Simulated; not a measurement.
Structure data:

```yaml
crystal:
  lattice:
    - [2.98914, 0.00000, 0.00000]
    - [-1.49457, 2.58868, 0.00000]
    - [0.00000, 0.00000, 4.58474]
  atoms:
    - { symbol: Al, position: [0.33333, 0.66667, 0.00151] }
    - { symbol: Al, position: [0.66667, 0.33333, 0.50151] }
    - { symbol: N, position: [0.33333, 0.66667, 0.38349] }
    - { symbol: N, position: [0.66667, 0.33333, 0.88349] }
```

What would you see if this were drawn?

The formula is AlN. The symmetry is that of P6_3mc (No. 186), on a primitive hexagonal lattice. In terms of structure types, this is wurtzite. One cell contains 2 Al, 2 N, 4 atoms in all. Al bonds to four N in a tetrahedral arrangement at 1.75 to 1.81 Å. About every N there are four Al in a tetrahedral arrangement at 1.75 to 1.81 Å. The bonds build a three-dimensional framework.

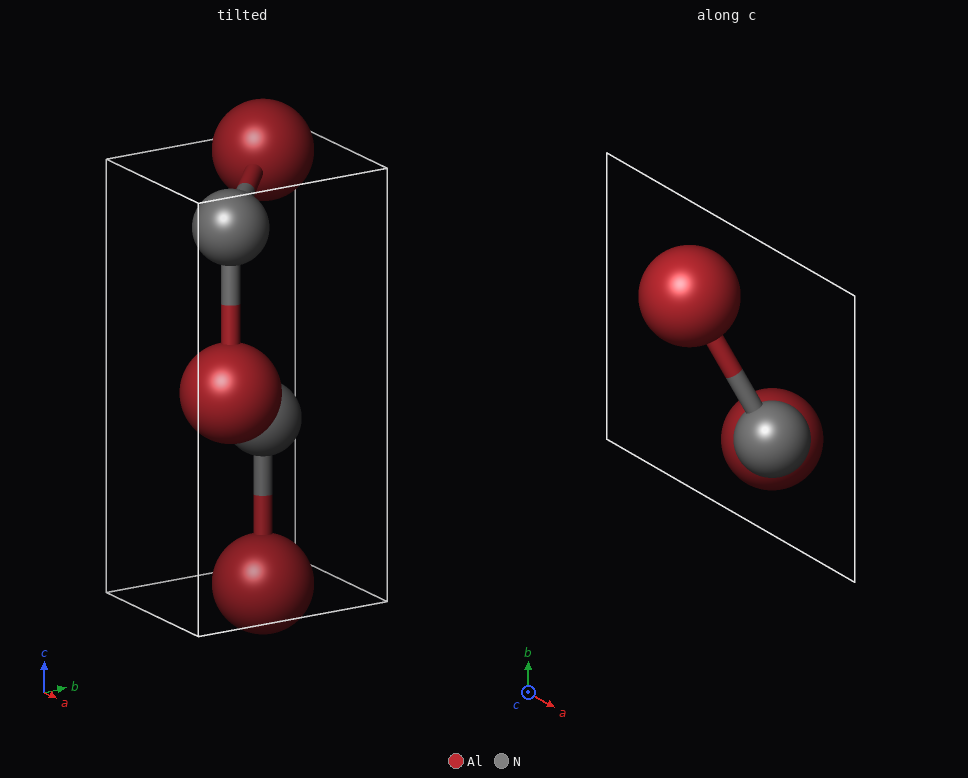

Structure drawing (ball-and-stick), viewed slightly off an axis and along the c axis. The edges of the conventional unit cell are marked.

The structure was taken from a structure as deposited in the Crystallography Open Database. The cell was then strained or its atoms displaced on purpose. The program was used for an electronic-structure calculation on it.

At this level of theory the cell isn't at rest (compressed, at 46 GPa and force components up to 1.2 eV/Å), so its distances can differ from those at equilibrium, the more so the softer the solid.

Run time: the PBEsol single point behind this (4 atoms in its input) needed 1.7 s (wall time) on 2 threads of Intel Xeon at 2.7 GHz, with a peak memory of 0.35 GiB. Command: `dft run input.yaml --threads 2 --pin off --max-ram 5120MiB --backend cpu --events-out ev --progress --plain --runs-dir out`. The host was shared, so the time is rough. The program was a development build.
